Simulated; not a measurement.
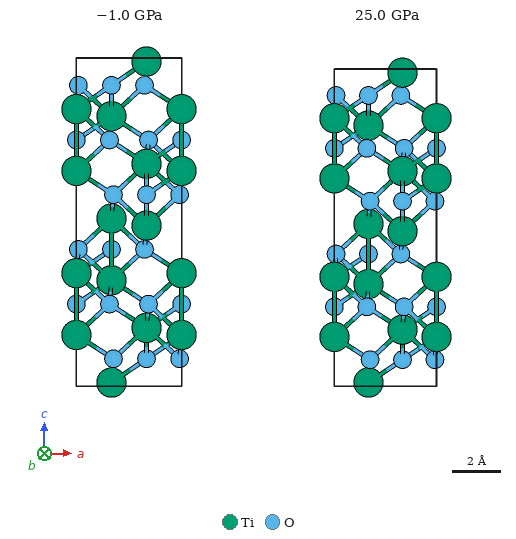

Solid Ti2O3 (set up in R-3c), relaxed (cell and atoms) at several target pressures. The picture shows the first and the last member. Style: ball-and-stick. Shown: the conventional cell (3 times the calculation's cell), along the b axis. Lengths and directions refer to the drawn axes.

Computed with an electronic-structure code: DFT r2SCAN, scalar-relativistic, plane waves, PAW. (plane-wave cutoff 500 eV; k-point mesh 12 × 12 × 12; occupations gaussian; smearing width 0.1 eV; no spin polarisation; cell and atoms relaxed; force threshold 0.008 eV/Å)

| pressure (GPa) | volume (Å³/atom) | a (Å) | c (Å) |
| --- | --- | --- | --- |
| −1.0 | 10.358 | 5.101 | 13.787 |
| 0.0 | 10.314 | 5.094 | 13.766 |
| 1.0 | 10.270 | 5.088 | 13.746 |
| 4.0 | ? | ? | ? |
| 12.0 | 9.844 | 5.019 | 13.535 |
| 25.0 | 9.440 | 4.955 | 13.322 |

Fill in the missing row.

Murnaghan's form V = V₀(1 + B′P/B₀)^(−1/B′), with V₀ = 10.314 Å³ from the row at zero pressure, fits the other rows with B₀ = 233 GPa and B′ = 4.21 (largest miss 0.001 Å³). At 4.0 GPa it gives 10.314 × (1 + 4.21 × 4.0/233)^(−1/4.21) = 10.144 Å³ per atom. The calculation gives 10.145 Å³/atom (a = 5.067 Å, c = 13.687 Å). The estimate is 0.001 Å³/atom too low. From the first member to the last: Ti–Ti 2.960 → 2.877 Å, O–Ti 2.017 → 1.944 Å, Ti–Ti 2.595 → 2.525 Å.

The whole series:

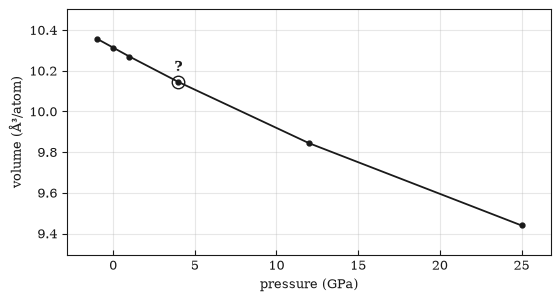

Whether another phase lies lower wasn't checked.

Timing: 6 of the runs behind this (inputs of 10 atoms) took 2.9 to 12 min of wall time each (median 4.2 min), on 2 threads of Intel Xeon at 2.5 GHz (Skylake/Cascade Lake) or virtual AMD Turin (Zen 5). Of these: r2SCAN cell relaxation, 12 min. Launch command: `dft run input.yaml --threads 2 --pin off --max-ram 5120MiB --backend cpu --events-out ev --progress --plain --runs-dir out`. The hosts were shared, so the times are rough. The program was a development build.
